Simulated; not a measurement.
**Mo3Si: single-point calculation (part 2 of 2)**

Mo3Si (slab, 32 atoms in the cell); DFT PBEsol, scalar-relativistic, plane waves, PAW, no spin polarisation; cutoff 420 eV, 7×5×1 k-mesh, Gaussian smearing of 0.1 eV. The structure derives from an entry of the Crystallography Open Database. It belongs to a series of runs on one base structure; here: (1 1 0) slab cut from the bulk.

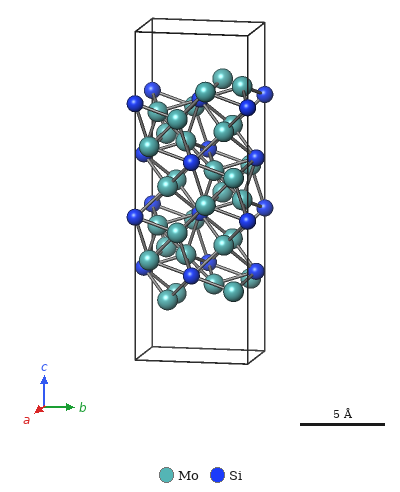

Fig. 1: The input geometry (ball-and-stick view of the cell of the calculation, with the vacuum cut short, seen slightly off an axis). An atom can appear more than once, as a periodic image.

## Log, continued
```
--- Forces (eV/Å), atoms counted from 1 ---
  atom   1  Mo     0.00000000     0.00000000     1.65344683
  atom   2  Mo     0.00000000     0.00000000     1.65344683
  atom   3  Mo     0.00000000     0.39771507     0.54489822
  atom   4  Mo     0.00000000    -0.39771507     0.54489822
  atom   5  Si     0.00000000     0.23929522    -1.09088150
  atom   6  Si     0.00000000    -0.23929522    -1.09088150
  atom   7  Mo     0.00000000     0.78410751    -1.09518146
  atom   8  Mo     0.00000000    -0.78410751    -1.09518146
  atom   9  Mo     0.00000000     0.00000000    -0.04909358
  atom  10  Mo     0.00000000    -0.00000000    -0.04909358
  atom  11  Mo     0.00000000    -0.29755486     0.18147367
  atom  12  Mo     0.00000000     0.29755486     0.18147367
  atom  13  Si     0.00000000    -0.04562102    -0.01704189
  atom  14  Si     0.00000000     0.04562102    -0.01704189
  atom  15  Mo     0.00000000     0.11597663    -0.24905179
  atom  16  Mo     0.00000000    -0.11597663    -0.24905179
  atom  17  Mo     0.00000000     0.00000000     0.06006709
  atom  18  Mo     0.00000000    -0.00000000     0.06006709
  atom  19  Mo     0.00000000    -0.18079580     0.24745967
  atom  20  Mo     0.00000000     0.18079580     0.24745967
  atom  21  Si     0.00000000     0.00388260     0.06779949
  atom  22  Si     0.00000000    -0.00388260     0.06779949
  atom  23  Mo     0.00000000     0.20412052    -0.14907418
  atom  24  Mo     0.00000000    -0.20412052    -0.14907418
  atom  25  Mo     0.00000000     0.00000000     0.23270919
  atom  26  Mo     0.00000000     0.00000000     0.23270919
  atom  27  Mo     0.00000000    -1.31801814     1.22243627
  atom  28  Mo     0.00000000     1.31801814     1.22243627
  atom  29  Si     0.00000000    -0.47385828     0.35310485
  atom  30  Si     0.00000000     0.47385828     0.35310485
  atom  31  Mo     0.00000000    -1.38938599    -1.91301115
  atom  32  Mo     0.00000000     1.38938599    -1.91301115
  max |Σ_I F_I| component: 1.19e-4 eV/Å
--- Stress (GPa, compression-positive) ---
       -3.153391       0.000000      -0.000000
        0.000000      -3.882096      -0.000000
       -0.000000      -0.000000      -2.770557
  P = ⅓ Tr σ = -3.2687 GPa (-32.687 kbar)
--- Band table (eV; the first three rows and the last of 12) ---
  k-point 0: bands = ["-53.4431", "-53.4173", "-53.3789", "-53.3277", "-53.3171", "-53.3095", "-53.2638", "-53.2513", "-53.1859", "-53.1577", "-53.1398", "-53.1061", "-53.0735", "-53.0239", "-53.0227", "-53.0064", "-52.9854", "-52.9780", "-52.9732", "-52.9481", "-52.9324", "-52.9223", "-52.8890", "-52.6005", "-28.7763", "-28.7405", "-28.7274", "-28.6839", "-28.5036", "-28.4455", "-28.3145", "-28.2418", "-28.0932", "-27.9817", "-27.7459", "-27.7326", "-27.7251", "-27.6903", "-27.6883", "-27.6733",
      "-27.6432", "-27.6187", "-27.5901", "-27.5053", "-27.4938", "-27.4153", "-27.3810", "-27.3750", "-27.3582", "-27.3298", "-27.3139", "-27.3040", "-27.2516", "-27.2495", "-27.2370", "-27.2212", "-27.2061", "-27.1940", "-27.1823", "-27.1719", "-27.1632", "-27.1630", "-27.1525", "-27.1463", "-27.1452", "-27.1243", "-27.1222", "-27.1214", "-27.0896", "-27.0792", "-27.0780", "-27.0446", "-27.0420", "-27.0398", "-27.0370", "-27.0356", "-27.0212", "-27.0182", "-27.0049", "-26.9968",
      "-26.9955", "-26.9179", "-26.8575", "-26.8364", "-26.8078", "-26.8024", "-26.7387", "-26.6396", "-26.4856", "-26.4530", "-26.2987", "-26.2980", "-26.2899", "-26.2521", "-26.2483", "-25.8086", "-2.6635", "-2.0977", "-1.4378", "-1.3289", "-1.3124", "-1.1090", "-0.9022", "-0.5538", "1.5664", "1.8986", "2.1475", "2.1959", "2.3798", "2.4555", "2.5837", "2.6051", "2.6694", "2.6855", "2.7383", "2.7562", "2.8736", "2.9728", "3.0781", "3.0810",
      "3.2237", "3.2369", "3.2713", "3.2746", "3.4581", "3.6201", "3.6752", "3.6843", "3.7181", "3.7746", "3.7806", "3.8964", "4.0042", "4.0101", "4.0339", "4.0997", "4.1813", "4.1936", "4.2324", "4.3008", "4.3370", "4.4176", "4.4920", "4.4936", "4.6739", "4.7618", "4.7763", "4.7930", "5.0654", "5.0742", "5.0836", "5.4677", "5.4791", "5.5649", "5.6227", "5.6537", "5.7502", "5.7577", "5.7630", "5.8633",
      "6.0334", "6.1919", "6.1957", "6.2308", "6.2386", "6.2471", "6.3423", "6.3703", "6.4747", "6.5070", "6.6488", "6.6584", "6.7452", "6.8940", "7.0341", "7.2523", "7.3417", "7.3719", "7.5112", "7.5504", "7.6573", "7.6673", "7.7897", "7.9099", "7.9528", "8.0626", "8.0749", "8.4573", "8.4604", "8.5881", "8.5914", "8.6003", "8.6748", "8.7702", "8.8224", "8.8428", "8.9080", "8.9146", "8.9419", "9.1040",
      "9.1921", "9.2851", "9.3718", "9.4173", "9.5240", "9.5446", "9.7675", "9.8169", "9.9105", "9.9514", "9.9921", "9.9925", "10.0878", "10.1243", "10.1873", "10.2497", "10.2599", "10.2702", "10.3452", "10.3990", "10.4269"]
  k-point 1: bands = ["-53.4377", "-53.4129", "-53.3779", "-53.3371", "-53.3319", "-53.2939", "-53.2881", "-53.2241", "-53.1965", "-53.1531", "-53.1425", "-53.0941", "-53.0837", "-53.0239", "-53.0146", "-53.0130", "-52.9851", "-52.9780", "-52.9732", "-52.9464", "-52.9340", "-52.9220", "-52.8892", "-52.6005", "-28.7739", "-28.7370", "-28.7266", "-28.6685", "-28.5698", "-28.3783", "-28.3672", "-28.2484", "-28.0464", "-28.0063", "-27.7371", "-27.7252", "-27.7249", "-27.6955", "-27.6835", "-27.6833",
      "-27.6153", "-27.5946", "-27.5718", "-27.5350", "-27.5182", "-27.4152", "-27.3758", "-27.3689", "-27.3508", "-27.3227", "-27.3189", "-27.2805", "-27.2626", "-27.2467", "-27.2402", "-27.2390", "-27.2162", "-27.2092", "-27.1986", "-27.1806", "-27.1757", "-27.1750", "-27.1566", "-27.1380", "-27.1320", "-27.1070", "-27.1050", "-27.1023", "-27.0809", "-27.0751", "-27.0668", "-27.0616", "-27.0507", "-27.0452", "-27.0355", "-27.0316", "-27.0240", "-27.0180", "-27.0042", "-27.0031",
      "-26.9912", "-26.9281", "-26.8527", "-26.8433", "-26.8008", "-26.7822", "-26.7633", "-26.6453", "-26.4745", "-26.4632", "-26.2983", "-26.2980", "-26.2909", "-26.2521", "-26.2484", "-25.8087", "-2.5391", "-2.0051", "-1.4485", "-1.3988", "-1.3742", "-1.0970", "-0.9867", "-0.6421", "1.6610", "1.8166", "1.9866", "2.1668", "2.3254", "2.4392", "2.5660", "2.5930", "2.6559", "2.7135", "2.7683", "2.8220", "2.9222", "2.9327", "3.0606", "3.1194",
      "3.1204", "3.1609", "3.3284", "3.3662", "3.4327", "3.5963", "3.6858", "3.7074", "3.7441", "3.7626", "3.7806", "3.8165", "3.9583", "4.0311", "4.1020", "4.2188", "4.2633", "4.3531", "4.3908", "4.4281", "4.4661", "4.4685", "4.5245", "4.5788", "4.6339", "4.7239", "4.7940", "4.8240", "4.9583", "5.0909", "5.1725", "5.4201", "5.4248", "5.5655", "5.5913", "5.6551", "5.6920", "5.7467", "5.7508", "5.7729",
      "5.7991", "5.9577", "5.9863", "6.1101", "6.1897", "6.2564", "6.2854", "6.3288", "6.3626", "6.3913", "6.5040", "6.5822", "6.9590", "7.0665", "7.1696", "7.4016", "7.4838", "7.5345", "7.5684", "7.6158", "7.7132", "7.7776", "7.8111", "7.9182", "7.9561", "8.1579", "8.1884", "8.2872", "8.4222", "8.5191", "8.6017", "8.6343", "8.7221", "8.7221", "8.7753", "8.8035", "8.9002", "8.9232", "9.0075", "9.1444",
      "9.2351", "9.3787", "9.4132", "9.6045", "9.6611", "9.7197", "9.7464", "9.7537", "9.7742", "9.8102", "9.8760", "9.9289", "10.0143", "10.0670", "10.1042", "10.1579", "10.2235", "10.3164", "10.3659", "10.4111", "10.4215"]
  k-point 2: bands = ["-53.4284", "-53.3980", "-53.3793", "-53.3562", "-53.3455", "-53.3109", "-53.2705", "-53.2108", "-53.2050", "-53.1508", "-53.1418", "-53.0922", "-53.0837", "-53.0239", "-53.0173", "-53.0101", "-52.9852", "-52.9780", "-52.9732", "-52.9440", "-52.9367", "-52.9218", "-52.8897", "-52.6005", "-28.7696", "-28.7278", "-28.7241", "-28.6422", "-28.6242", "-28.4355", "-28.3368", "-28.2467", "-28.0293", "-28.0106", "-27.7214", "-27.7126", "-27.7035", "-27.7013", "-27.6479", "-27.6458",
      "-27.6263", "-27.6137", "-27.5996", "-27.5436", "-27.5102", "-27.4178", "-27.3901", "-27.3547", "-27.3459", "-27.3157", "-27.3071", "-27.2970", "-27.2765", "-27.2739", "-27.2520", "-27.2405", "-27.2168", "-27.2065", "-27.1960", "-27.1925", "-27.1771", "-27.1478", "-27.1426", "-27.1345", "-27.1302", "-27.1086", "-27.0973", "-27.0906", "-27.0839", "-27.0800", "-27.0744", "-27.0559", "-27.0541", "-27.0488", "-27.0458", "-27.0418", "-27.0150", "-27.0074", "-27.0062", "-26.9896",
      "-26.9823", "-26.9540", "-26.8525", "-26.8446", "-26.7967", "-26.7851", "-26.7679", "-26.6556", "-26.4772", "-26.4620", "-26.2981", "-26.2967", "-26.2933", "-26.2520", "-26.2486", "-25.8087", "-2.2046", "-1.7863", "-1.7696", "-1.5352", "-1.3070", "-1.1622", "-1.0213", "-0.8407", "1.7650", "1.7915", "1.8477", "1.9463", "2.1914", "2.3619", "2.6093", "2.6241", "2.6453", "2.7223", "2.8008", "2.8426", "2.8746", "2.9650", "3.0198", "3.1161",
      "3.1720", "3.2613", "3.3004", "3.3581", "3.5460", "3.5879", "3.6210", "3.6213", "3.7605", "3.8344", "3.9343", "3.9595", "3.9766", "4.0880", "4.1428", "4.2234", "4.3702", "4.4076", "4.4711", "4.4724", "4.4996", "4.5739", "4.6780", "4.7789", "4.9195", "4.9386", "4.9510", "5.0242", "5.0288", "5.0889", "5.1399", "5.2177", "5.3115", "5.3810", "5.4819", "5.4866", "5.5218", "5.5819", "5.6092", "5.6247",
      "5.7690", "5.7939", "5.7962", "5.9083", "5.9421", "6.0111", "6.0745", "6.2039", "6.2897", "6.3358", "6.4039", "6.6181", "6.9131", "7.0533", "7.4241", "7.4740", "7.5025", "7.7041", "7.7321", "7.7570", "7.8495", "7.8581", "7.9250", "8.1099", "8.1449", "8.2059", "8.2425", "8.4140", "8.5459", "8.5850", "8.6321", "8.6809", "8.6954", "8.7771", "8.8309", "8.8758", "8.9448", "9.1652", "9.1699", "9.2535",
      "9.3389", "9.3803", "9.4739", "9.4761", "9.5578", "9.6287", "9.6446", "9.6865", "9.7567", "9.7852", "9.8787", "9.8868", "9.9360", "9.9743", "10.0137", "10.0314", "10.1043", "10.2759", "10.3104", "10.3440", "10.4355"]
  k-point 11: bands = ["-53.3557", "-53.3502", "-53.3100", "-53.2997", "-53.2692", "-53.2406", "-53.2262", "-53.2114", "-53.2037", "-53.1847", "-53.1534", "-53.1433", "-53.1228", "-53.1187", "-53.0890", "-53.0866", "-53.0143", "-53.0129", "-52.9419", "-52.9403", "-52.9106", "-52.9043", "-52.8391", "-52.7542", "-28.6430", "-28.6407", "-28.4128", "-28.3952", "-28.0586", "-28.0551", "-27.8908", "-27.8577", "-27.8411", "-27.6517", "-27.6435", "-27.6055", "-27.6035", "-27.5796", "-27.5744", "-27.5618",
      "-27.5601", "-27.5250", "-27.5055", "-27.4952", "-27.4944", "-27.4696", "-27.4559", "-27.4148", "-27.4033", "-27.3631", "-27.3457", "-27.3321", "-27.3192", "-27.3101", "-27.2992", "-27.2922", "-27.2804", "-27.2703", "-27.2615", "-27.2452", "-27.2329", "-27.2076", "-27.1870", "-27.1554", "-27.1471", "-27.1428", "-27.1355", "-27.1241", "-27.1119", "-27.1016", "-27.0918", "-27.0790", "-27.0655", "-27.0559", "-27.0489", "-27.0404", "-27.0387", "-27.0268", "-27.0200", "-27.0083",
      "-26.9970", "-26.9720", "-26.9695", "-26.9596", "-26.9475", "-26.9422", "-26.8995", "-26.8272", "-26.7840", "-26.7694", "-26.7358", "-26.7019", "-26.4673", "-26.4642", "-26.2961", "-26.2953", "-1.4940", "-1.3391", "-1.2874", "-1.2809", "-0.9313", "-0.9056", "-0.5997", "-0.5514", "1.5914", "1.6241", "1.9015", "1.9812", "2.1664", "2.2806", "2.4057", "2.5594", "2.9558", "3.0601", "3.1051", "3.2424", "3.2724", "3.3067", "3.3913", "3.4491",
      "3.5351", "3.6129", "3.6248", "3.6515", "3.7799", "3.8129", "3.8543", "3.9193", "3.9762", "4.0485", "4.1623", "4.1748", "4.2027", "4.2342", "4.3059", "4.4257", "4.4691", "4.4945", "4.5665", "4.6524", "4.6875", "4.7282", "4.7600", "4.7812", "4.9009", "5.0999", "5.1991", "5.2603", "5.2953", "5.3497", "5.4768", "5.5624", "5.7334", "5.8028", "5.8191", "5.9381", "5.9865", "6.0243", "6.0720", "6.0800",
      "6.1255", "6.1487", "6.2044", "6.2341", "6.2700", "6.3062", "6.3453", "6.3837", "6.4486", "6.5128", "6.6076", "6.6353", "6.7005", "6.7465", "6.8285", "6.9091", "6.9891", "6.9969", "7.0933", "7.1736", "7.2396", "7.2643", "7.3341", "7.4378", "7.5079", "7.5512", "7.6467", "7.6975", "7.7647", "7.8798", "7.9372", "7.9660", "7.9799", "8.1089", "8.1844", "8.2161", "8.2671", "8.4411", "8.4844", "8.5210",
      "8.5720", "8.6773", "8.7252", "8.7976", "8.8652", "8.9268", "8.9914", "9.0105", "9.0399", "9.0937", "9.1304", "9.2032", "9.3162", "9.3530", "9.4418", "9.5229", "9.6072", "9.7021", "9.7509", "9.8535", "9.9984"]
```

## Key numbers

- outcome: converged
- electrons treated: 368
- free energy: −122507.8743 eV
- work function, top face: 3.69 eV
- work function, bottom face: 4.76 eV
- Fermi energy: 7.748 eV
- gap on the k-point mesh: none (metallic)
- work function (upper face): 3.69 eV
- largest force (length of the vector): 2.364 eV/Å
- hardware: 4 threads of Arm Neoverse V2, 24 GiB of memory available, shared host
- wall time: 2.2 min (CPU time 8.6 min)
- peak memory: 4.5 GiB

Warnings of the run: the exchange-correlation potential is rough where the density is thin.
